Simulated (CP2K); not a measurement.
## Run report: Ni3Si, geometry relaxation (part 2 of 4)

Ni3Si (4 atoms in the cell); DFT, PBE, Gaussian and plane waves, basis DZVP-MOLOPT-SR-GTH, GTH potentials (CP2K 2026.2); 5×5×5 k-mesh. The structure derives from an entry of the Crystallography Open Database. The geometry comes from this level: r2SCAN.

Geometry of the input (Å; fractional positions):
```
3.4648  0.0000  0.0000
0.0000  3.4648  0.0000
0.0000  -0.0000  3.4648
Si -0.0000  0.0000  0.0000
Ni 0.0000  0.5000  0.5000
Ni 0.5000  -0.0000  0.5000
Ni 0.5000  0.5000  0.0000
```

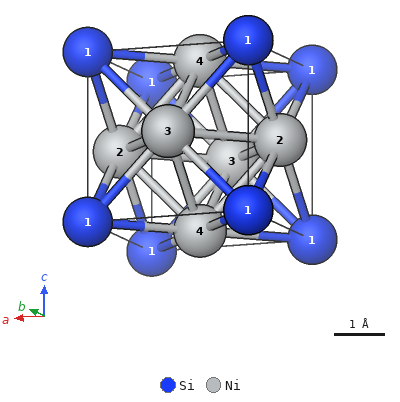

The structure as given in the input (ball-and-stick view of the cell of the calculation, seen at an oblique angle; atoms are numbered from 1 in the order of the input).

## The program's output, continued
```
 CELL| Volume [angstrom^3]:                                            42.061276
 CELL| Vector a [angstrom]:       3.478     0.000     0.000   |a| =     3.477716
 CELL| Vector b [angstrom]:       0.000     3.478     0.000   |b| =     3.477716
 CELL| Vector c [angstrom]:       0.000     0.000     3.478   |c| =     3.477716
 CELL| Angle (b,c), alpha [degree]:                                    90.000000
 CELL| Angle (a,c), beta  [degree]:                                    90.000000
 CELL| Angle (a,b), gamma [degree]:                                    90.000000
 CELL| Numerically orthorhombic:                                             YES
 CELL| Periodicity                                                           XYZ

 Extrapolation method: initial_guess

 Number of electrons:                                                         58
 Number of occupied orbitals:                                                 29
 Number of molecular orbitals:                                                39

 Number of orbital functions:                                                 91
 Number of independent orbital functions:                                     91

 SCF WAVEFUNCTION OPTIMIZATION

  ------------------------------------------------------------------------------
     1 Broy./Diag. 0.30E+00    2.0     1.62745369      -513.4423672122 -5.13E+02
     2 Broy./Diag. 0.30E+00    2.7     0.24512211      -504.3738853001  9.07E+00
     3 Broy./Diag. 0.30E+00    2.7     0.10039939      -518.0847376620 -1.37E+01
     4 Broy./Diag. 0.30E+00    2.6     0.04107446      -512.2958343985  5.79E+00
     5 Broy./Diag. 0.30E+00    2.5     0.00587051      -511.6607150873  6.35E-01
     6 Broy./Diag. 0.30E+00    2.5     0.00313083      -511.9642285179 -3.04E-01
     7 Broy./Diag. 0.30E+00    2.5     0.00013868      -511.9542375785  9.99E-03
     8 Broy./Diag. 0.30E+00    2.5     0.00009285      -511.9462336199  8.00E-03
     9 Broy./Diag. 0.30E+00    2.4     0.00018969      -511.9458576222  3.76E-04
    10 Broy./Diag. 0.30E+00    2.4     0.00012245      -511.9460079387 -1.50E-04
    11 Broy./Diag. 0.30E+00    2.4     0.00000240      -511.9459783874  2.96E-05
    12 Broy./Diag. 0.30E+00    2.4     0.00000099      -511.9460602650 -8.19E-05

  *** SCF run converged in    12 steps ***

  Electronic density on regular grids:        -58.0000191206       -0.0000191206
  Core density on regular grids:               57.9999999982       -0.0000000018
  Total charge density on r-space grids:       -0.0000191224
  Total charge density g-space grids:          -0.0000191224

  Overlap energy of the core charge distribution:               0.00000000000003
  Self energy of the core charge distribution:               -793.67552844016836
  Core Hamiltonian energy:                                    221.63302635953767
  Hartree energy:                                             112.31882482190105
  Exchange-correlation energy:                                -52.22227652426231
  Electronic entropic energy:                                  -0.00010648195085
  Fermi energy:                                                 0.49441351252211

  Total energy:                                              -511.94606026504925
  Total energy (extrapolated to T->0):                       -511.94600702407382

 ENERGY| Total FORCE_EVAL ( QS ) energy [hartree]           -511.946032581780571

 FORCES| Atomic forces [hartree/bohr]
 FORCES|   Atom     x               y               z               |f|
 FORCES|      1 -4.03580920E-11 -4.03660822E-11 -4.03766118E-11   6.99175726E-11
 FORCES|      2  2.26612572E-08  2.26781760E-08  2.26782009E-08   3.92700018E-08
 FORCES|      3  2.26781604E-08  2.26612438E-08  2.26782235E-08   3.92699981E-08
 FORCES|      4  2.26781422E-08  2.26781641E-08  2.26612368E-08   3.92699492E-08
 FORCES| Sum     6.79772018E-08  6.79772177E-08  6.79772846E-08
 FORCES| Total atomic force                                       1.17740024E-07

 STRESS| Analytical stress tensor [bar]
 STRESS|                        x                   y                   z
 STRESS|      x        1.39680343904E+05   6.54998735498E-03   6.54998444477E-03
 STRESS|      y        6.54998735498E-03   1.39680319538E+05   6.54998552687E-03
 STRESS|      z        6.54998444477E-03   6.54998552687E-03   1.39680425039E+05
 STRESS| 1/3 Trace                                             1.39680362827E+05
 STRESS| Determinant                                           2.72524821211E+15

 STRESS| Eigenvectors and eigenvalues of the analytical stress tensor [bar]
 STRESS|                        1                   2                   3
 STRESS| Eigenvalues   1.39680317674E+05   1.39680344774E+05   1.39680426033E+05
 STRESS|      x          -0.231396255412      0.969175794171      0.084581634968
 STRESS|      y           0.971810377950      0.226234721668      0.066350885610
 STRESS|      z          -0.045170369610     -0.097550657119      0.994204962271

 SPGR STRESS| Symmetrized stress tensor [GPa]
 SPGR STRESS|                        x                   y                   z
 SPGR STRESS|      x        1.39680362827E+01  -3.96101720948E-24  -3.96101720948E-24
 SPGR STRESS|      y       -3.96101720948E-24   1.39680362827E+01  -3.96101720948E-24
 SPGR STRESS|      z       -3.96101720948E-24  -3.96101720948E-24   1.39680362827E+01
 SPGR STRESS| 1/3 Trace                                             1.39680362827E+01
 SPGR STRESS| Determinant                                           2.72524821211E+03

 SPGR STRESS| Eigenvectors and eigenvalues of the symmetrized stress tensor [GPa]
 SPGR STRESS|                        1                   2                   3
 SPGR STRESS| Eigenvalues   1.39680362827E+01   1.39680362827E+01   1.39680362827E+01
 SPGR STRESS|      x           0.000000000000      1.000000000000      0.000000000000
 SPGR STRESS|      y           1.000000000000      0.000000000000      0.000000000000
 SPGR STRESS|      z           0.000000000000      0.000000000000      1.000000000000

 OPT| **************************************************************************
 OPT| Step number                                                              1
 OPT| Optimization method                                                   BFGS
 OPT| Total energy [hartree]                                     -511.9460325818
 OPT| Internal pressure [bar]                                  139680.3628271529
 OPT| Effective energy change [hartree]                            -0.0016468128
 OPT| Predicted energy change [hartree]                            -0.0008960082
 OPT| Scaling factor                                                0.0000000000
 OPT| Step size                                                     0.0244405149
 OPT| Trust radius                                                  0.4724315332
 OPT| Decrease in energy                                                     YES
 OPT| Used time [s]                                                       37.926
 OPT|
 OPT| Maximum step size                                             0.0244405149
 OPT| Convergence limit for maximum step size                       0.0030000000
 OPT| Maximum step size is converged                                          NO
 OPT|
 OPT| RMS step size                                                 0.0099777984
 OPT| Convergence limit for RMS step size                           0.0015000000
 OPT| RMS step size is converged                                              NO
 OPT|
 OPT| Maximum gradient                                              0.0205051899
 OPT| Convergence limit for maximum gradient                        0.0003000000
 OPT| Maximum gradient is converged                                           NO
 OPT|
 OPT| RMS gradient                                                  0.0083712087
 OPT| Convergence limit for RMS gradient                            0.0003000000
 OPT| RMS gradient is converged                                               NO
 OPT|
 OPT| Pressure deviation [bar]                                 139680.3628271529
 OPT| Pressure tolerance [bar]                                    300.0000000000
 OPT| Pressure is converged                                                   NO
 OPT| **************************************************************************
 OPT| Estimated peak process memory after this step [MiB]                    419

 --------------------------
 OPTIMIZATION STEP:      2
 --------------------------

 CELL| Volume [angstrom^3]:                                            44.554105
 CELL| Vector a [angstrom]:       3.545     0.000     0.000   |a| =     3.545106
 CELL| Vector b [angstrom]:       0.000     3.545     0.000   |b| =     3.545106
 CELL| Vector c [angstrom]:       0.000     0.000     3.545   |c| =     3.545106
 CELL| Angle (b,c), alpha [degree]:                                    90.000000
 CELL| Angle (a,c), beta  [degree]:                                    90.000000
 CELL| Angle (a,b), gamma [degree]:                                    90.000000
 CELL| Numerically orthorhombic:                                             YES
 CELL| Periodicity                                                           XYZ

 Extrapolation method: initial_guess

 Number of electrons:                                                         58
 Number of occupied orbitals:                                                 29
 Number of molecular orbitals:                                                39

 Number of orbital functions:                                                 91
 Number of independent orbital functions:                                     91

 SCF WAVEFUNCTION OPTIMIZATION

  ------------------------------------------------------------------------------
     1 Broy./Diag. 0.30E+00    1.8     1.58922827      -513.1992598770 -5.13E+02
     2 Broy./Diag. 0.30E+00    2.3     0.23402774      -503.6676921471  9.53E+00
     3 Broy./Diag. 0.30E+00    2.4     0.10039684      -519.0389151083 -1.54E+01
     4 Broy./Diag. 0.30E+00    2.3     0.04229521      -512.3309386171  6.71E+00
     5 Broy./Diag. 0.30E+00    2.4     0.00497990      -511.6910137490  6.40E-01
     6 Broy./Diag. 0.30E+00    2.3     0.00364554      -511.9570063153 -2.66E-01
     7 Broy./Diag. 0.30E+00    2.3     0.00019310      -511.9555712505  1.44E-03
     8 Broy./Diag. 0.30E+00    2.3     0.00027770      -511.9501207359  5.45E-03
     9 Broy./Diag. 0.30E+00    2.3     0.00019589      -511.9496637659  4.57E-04
    10 Broy./Diag. 0.30E+00    2.3     0.00005584      -511.9498425546 -1.79E-04
    11 Broy./Diag. 0.30E+00    2.3     0.00004822      -511.9495880531  2.55E-04
    12 Broy./Diag. 0.30E+00    2.3     0.00001072      -511.9504271042 -8.39E-04
    13 Broy./Diag. 0.30E+00    2.4     0.00001181      -511.9503036349  1.23E-04
    14 Broy./Diag. 0.30E+00    2.3     0.00000941      -511.9502823563  2.13E-05
    15 Broy./Diag. 0.30E+00    2.4     0.00000348      -511.9503145460 -3.22E-05
    16 Broy./Diag. 0.30E+00    2.3     0.00000258      -511.9502930119  2.15E-05
    17 Broy./Diag. 0.30E+00    2.3     0.00000070      -511.9502725064  2.05E-05

  *** SCF run converged in    17 steps ***

  Electronic density on regular grids:        -58.0000311664       -0.0000311664
  Core density on regular grids:               57.9999999984       -0.0000000016
  Total charge density on r-space grids:       -0.0000311680
  Total charge density g-space grids:          -0.0000311680

  Overlap energy of the core charge distribution:               0.00000000000001
  Self energy of the core charge distribution:               -793.67552844016836
  Core Hamiltonian energy:                                    221.45683321919648
  Hartree energy:                                             112.41334199073007
  Exchange-correlation energy:                                -52.14480920292038
  Electronic entropic energy:                                  -0.00011007327394
  Fermi energy:                                                 0.45809687670971

  Total energy:                                              -511.95027250638805
  Total energy (extrapolated to T->0):                       -511.95021746975107

 ENERGY| Total FORCE_EVAL ( QS ) energy [hartree]           -511.950268579866417

 FORCES| Atomic forces [hartree/bohr]
 FORCES|   Atom     x               y               z               |f|
 FORCES|      1 -1.30869579E-11 -2.74537399E-11 -1.29122610E-11   3.30409259E-11
 FORCES|      2  1.76674276E-08  1.77331622E-08  1.40193943E-08   2.86905290E-08
 FORCES|      3  1.40193925E-08  1.76565100E-08  1.39998570E-08   2.65384948E-08
 FORCES|      4  1.39997600E-08  1.77330976E-08  1.76671006E-08   2.86806987E-08
 FORCES| Sum     4.56734932E-08  5.30953160E-08  4.56734396E-08
 FORCES| Total atomic force                                       8.36136571E-08

 STRESS| Analytical stress tensor [bar]
 STRESS|                        x                   y                   z
 STRESS|      x        1.49128238878E+04  -7.37324619600E-03  -7.31783912312E-03
 STRESS|      y       -7.37324619600E-03   1.49128141233E+04  -7.37412020554E-03
 STRESS|      z       -7.31783912312E-03  -7.37412020554E-03   1.49128039108E+04
 STRESS| 1/3 Trace                                             1.49128139740E+04
 STRESS| Determinant                                           3.31649083284E+12

 STRESS| Eigenvectors and eigenvalues of the analytical stress tensor [bar]
 STRESS|                        1                   2                   3
 STRESS| Eigenvalues   1.49127964169E+04   1.49128171946E+04   1.49128283105E+04
 STRESS|      x           0.343769958734      0.242357901661      0.907240245456
 STRESS|      y           0.479425744314      0.785426226536     -0.391480010164
 STRESS|      z           0.807448556356     -0.569533396888     -0.153813324091

 SPGR STRESS| Symmetrized stress tensor [GPa]
 SPGR STRESS|                        x                   y                   z
 SPGR STRESS|      x        1.49128139740E+00   0.00000000000E+00  -3.96101720948E-24
 SPGR STRESS|      y        0.00000000000E+00   1.49128139740E+00   0.00000000000E+00
 SPGR STRESS|      z       -3.96101720948E-24   0.00000000000E+00   1.49128139740E+00
 SPGR STRESS| 1/3 Trace                                             1.49128139740E+00
 SPGR STRESS| Determinant                                           3.31649083284E+00

 SPGR STRESS| Eigenvectors and eigenvalues of the symmetrized stress tensor [GPa]
 SPGR STRESS|                        1                   2                   3
 SPGR STRESS| Eigenvalues   1.49128139740E+00   1.49128139740E+00   1.49128139740E+00
 SPGR STRESS|      x           0.000000000000      1.000000000000      0.000000000000
 SPGR STRESS|      y           1.000000000000      0.000000000000      0.000000000000
 SPGR STRESS|      z           0.000000000000      0.000000000000      1.000000000000

 OPT| **************************************************************************
 OPT| Step number                                                              2
 OPT| Optimization method                                                   BFGS
 OPT| Total energy [hartree]                                     -511.9502685799
 OPT| Internal pressure [bar]                                   14912.8139739853
 OPT| Effective energy change [hartree]                            -0.0042359981
 OPT| Predicted energy change [hartree]                            -0.0039169551
 OPT| Scaling factor                                                0.0000000000
 OPT| Step size                                                     0.1273484147
 OPT| Trust radius                                                  0.4724315332
 OPT| Decrease in energy                                                     YES
 OPT| Used time [s]                                                       46.745
 OPT|
 OPT| Maximum step size                                             0.1273484147
 OPT| Convergence limit for maximum step size                       0.0030000000
 OPT| Maximum step size is converged                                          NO
 OPT|
 OPT| RMS step size                                                 0.0519897726
 OPT| Convergence limit for RMS step size                           0.0015000000
 OPT| RMS step size is converged                                              NO
 OPT|
 OPT| Maximum gradient                                              0.0022748786
 OPT| Convergence limit for maximum gradient                        0.0003000000
 OPT| Maximum gradient is converged                                           NO
 OPT|
 OPT| RMS gradient                                                  0.0009287153
 OPT| Convergence limit for RMS gradient                            0.0003000000
 OPT| RMS gradient is converged                                               NO
 OPT|
 OPT| Pressure deviation [bar]                                  14912.8139739853
 OPT| Pressure tolerance [bar]                                    300.0000000000
 OPT| Pressure is converged                                                   NO
 OPT| **************************************************************************
 OPT| Estimated peak process memory after this step [MiB]                    420

 --------------------------
 OPTIMIZATION STEP:      3
 --------------------------

 CELL| Volume [angstrom^3]:                                            44.871916
 CELL| Vector a [angstrom]:       3.554     0.000     0.000   |a| =     3.553515
 CELL| Vector b [angstrom]:       0.000     3.554     0.000   |b| =     3.553515
 CELL| Vector c [angstrom]:       0.000     0.000     3.554   |c| =     3.553515
 CELL| Angle (b,c), alpha [degree]:                                    90.000000
 CELL| Angle (a,c), beta  [degree]:                                    90.000000
 CELL| Angle (a,b), gamma [degree]:                                    90.000000
 CELL| Numerically orthorhombic:                                             YES
 CELL| Periodicity                                                           XYZ

 Extrapolation method: initial_guess

 Number of electrons:                                                         58
 Number of occupied orbitals:                                                 29
 Number of molecular orbitals:                                                39

 Number of orbital functions:                                                 91
 Number of independent orbital functions:                                     91

 SCF WAVEFUNCTION OPTIMIZATION
```

Cost: the PBE relaxation behind this (4 atoms in its input) took 4.4 min of wall time on 2 threads of Intel Xeon Platinum 8259CL (Skylake/Cascade Lake). Launch command: `cp2k.psmp -i run.inp`. The host was shared with other jobs, which can slow a run.
